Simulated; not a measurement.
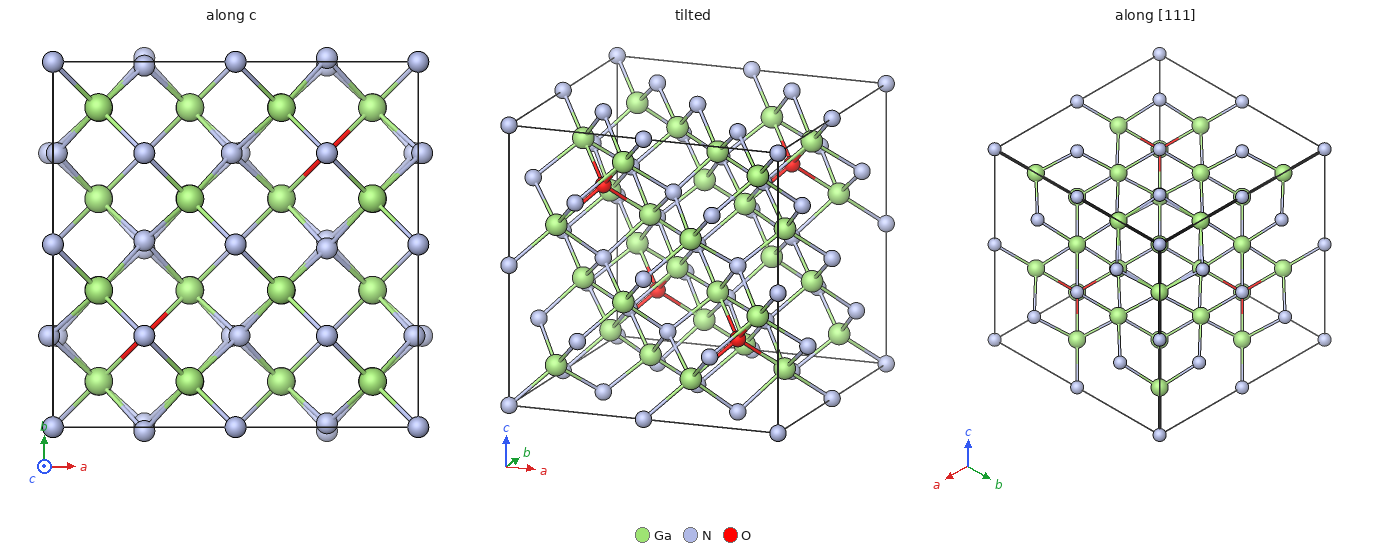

This ball-and-stick model is shown along the c axis, slightly off an axis and along [111]. The frame is the conventional unit cell; atoms at its boundary are shown with their periodic copies. Cell: a = 9.097 Å, b = 9.097 Å, c = 9.097 Å, α = 90.00°, β = 90.00°, γ = 90.00°.

What can be read from this drawing?

- The structure is one of Ga$_{8}$N$_{8}$O.
- The structure has F-43m (No. 216) symmetry and a face-centred cubic lattice.
- Atoms per cell: 68 (32 Ga, 32 N, 4 O).
- N is surrounded by four Ga in a tetrahedral arrangement at about 1.9 to 2.0 Å. The O atoms are each bonded to four Ga in a tetrahedral arrangement at about 2.0 Å. Ga takes two kinds of site: 16e with four N in a tetrahedral arrangement at about 1.9 to 2.0 Å; 16e with four N and one O (about 2.0 Å to N, 2.0 Å to O).
- The bonds build a three-dimensional framework.

The initial geometry was a structure listed in the Materials Project, repeated into a supercell with a point defect put in. Later steps of the study changed the cell or its atoms. It was set up as input for a calculation with the program.

Run time: a run of the PBE path search behind this (17 atoms in its input) lasted 39 min of wall time on 4 threads of Arm Neoverse V1, with a peak memory of 1.9 GiB. Command: `dft run input.yaml --threads 4 --pin off --max-ram 8192MiB --backend cpu --events-out ev --progress --plain --runs-dir out`. The host was shared, and the program was a development build.
